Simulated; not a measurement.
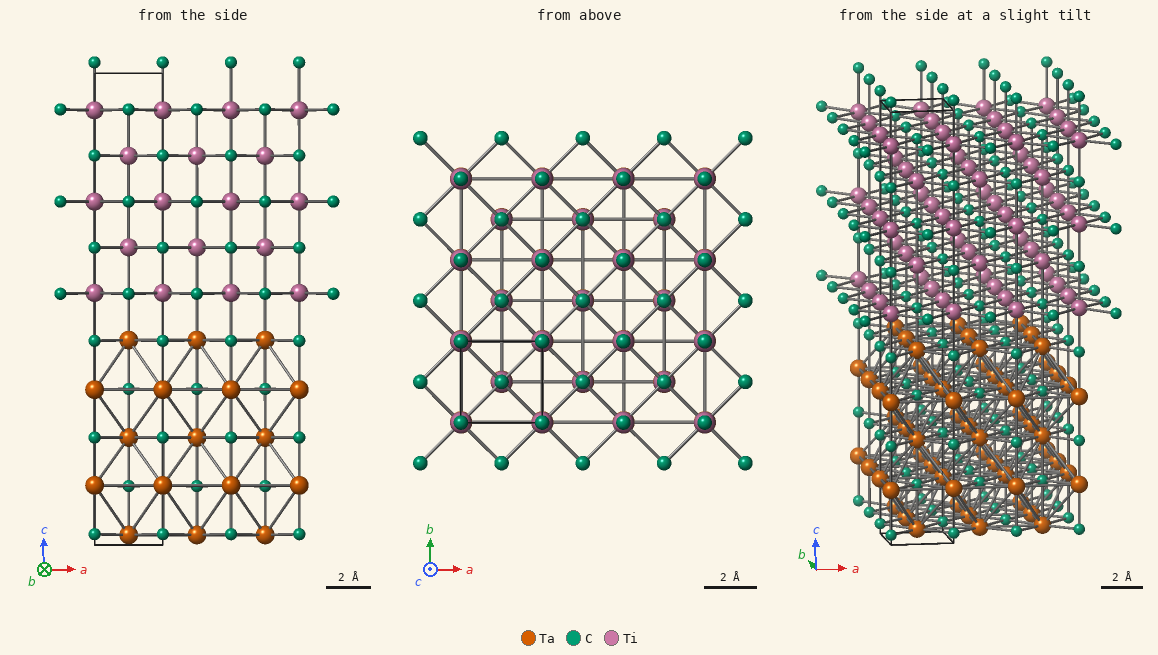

A ball-and-stick picture of a periodic stack of two materials, seen from the side, from above and from the side at a slight tilt; the box is the simulation cell in a reduced setting, and 3×3 cells are drawn in the plane (a layer on the cell's face shows at both ends).

Give the two components and their Miller indices.

Answer. TaC (1 0 0) (Fm-3m, 10 atoms) and TiC (1 0 0) (Fm-3m, 10 atoms).

Give the in-plane cell and the period of the stack.

Answer. The in-plane vectors are 3.14 and 3.14 Å long, those of TaC, to which TiC is strained; the stack repeats after 21.7 Å.

The atoms and the stacking vector were relaxed with the program, DFT PBEsol, scalar-relativistic, plane waves, PAW, the in-plane cell held. The two parents, named as they started, are listed structures, not always the stable forms, and thin layers can change their stacking on relaxation.

Timing: the PBEsol cell relaxation behind this (20 atoms in its input) took 6.8 min (wall time) on 2 threads of Arm Neoverse V1, with a peak memory of 1.5 GiB. The host was shared, and the program was a development build.
